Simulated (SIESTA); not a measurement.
System: AlN (space group P6_3mc).

How it was computed, with SIESTA 5.4.2: DFT in numerical atomic orbitals with pseudopotentials, no spin polarisation; energies at scaled volumes of the given cell, shape and fractions fixed, counted from the fit's minimum, third-order Birch-Murnaghan fit. All runs: no spin polarisation.

```json
{"setting": "k mesh", "value": "10×10×6"}
{"setting": "occupations", "value": "Fermi–Dirac"}
{"setting": "smearing width", "value": "0.05 eV"}
{"setting": "potentials", "value": "PseudoDojo 0.4 standard, converted to PSML, two zetas on semicore shells"}
```

What does the calculation give for the energy against volume, with one curve for each functional? The cases: PBEsol; PBE.

The fitted equilibrium volumes, smallest first, are PBEsol 10.549, PBE 10.719 Å³/atom. The fitted bulk moduli, smallest first, are PBE 192.0, PBEsol 200.1 GPa.

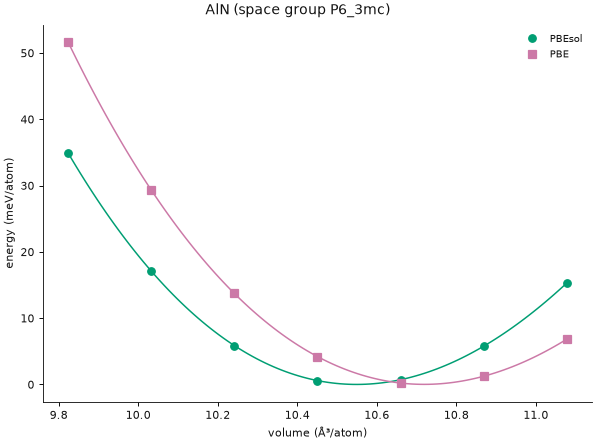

Caveats: mulliken charges of long orbitals; the atomic fractions, and in a volume scan the shape, are frozen while scaling, which makes layered, chain and framework solids too stiff.

Time and hardware: 16 timed runs behind this (inputs of 4 atoms) took 2.9 to 38 min of wall time each (median 4.9 min), on one thread of Arm Neoverse V1 or Intel Xeon Platinum 8175M (Skylake/Cascade Lake). The hosts were shared with other jobs, which can slow a run.
